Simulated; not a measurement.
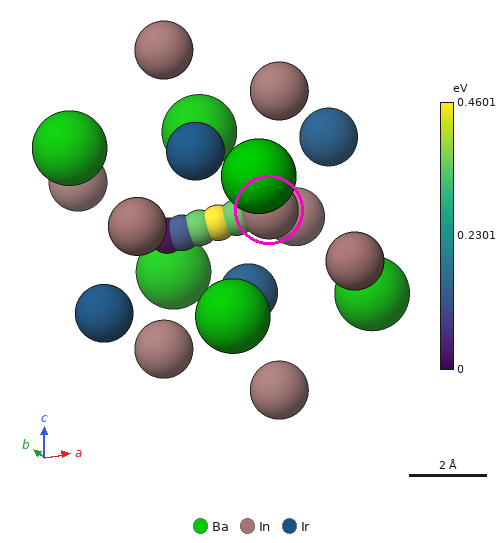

NEB run on a defect cell of composition Ba4In7Ir4 with an In vacancy (15 atoms in the cell). Images are numbered from 0 (start) to 6 (end). The start is drawn whole; smaller spheres mark the moving atoms (In) in the later images, joined by lines and coloured by the energy of the image relative to the start. Style: spheres-only. Shown: the atoms within 5.0 Å of the middle of the path, slightly off an axis. The moving atom is ringed, with any periodic copies.

These are results of DFT, PAW plane waves, PBE, not measurements. Settings: plane-wave cutoff 420 eV; k-point mesh 2 × 3 × 2; cold smearing 0.15 eV; 5 movable images; climbing image; force threshold 0.05 eV/Å; iteration limit 40.

> Describe the path and its energy.

It is a vacancy jump: a nearby atom moves into the empty site and leaves its own site empty. An In atom travels furthest, 2.81 Å from end to end, along [−3 3 −1], on a straight line. At the highest image its nearest neighbour (Ir) is 2.59 Å away, against 2.74 Å at the start, and the surrounding atoms stand up to 0.19 Å off the mean of their end positions. The two ends have the same energy, and the highest point, image 3, lies 0.46 eV above the start. The band converged in 4 iterations. The largest component of the band force went from 2 to 0.024 eV/Å. The climbing image converged on the top of the path. Its curvatures weren't checked.

Limits of the set-up: the k-point mesh is coarse for a cell with partly filled bands; the periodic images lie only 6.1 Å apart, so the values are limited by the cell's size.

Cost: 8.2 min on 4 threads of Arm Neoverse V1 (shared host), peak memory 2.8 GiB.
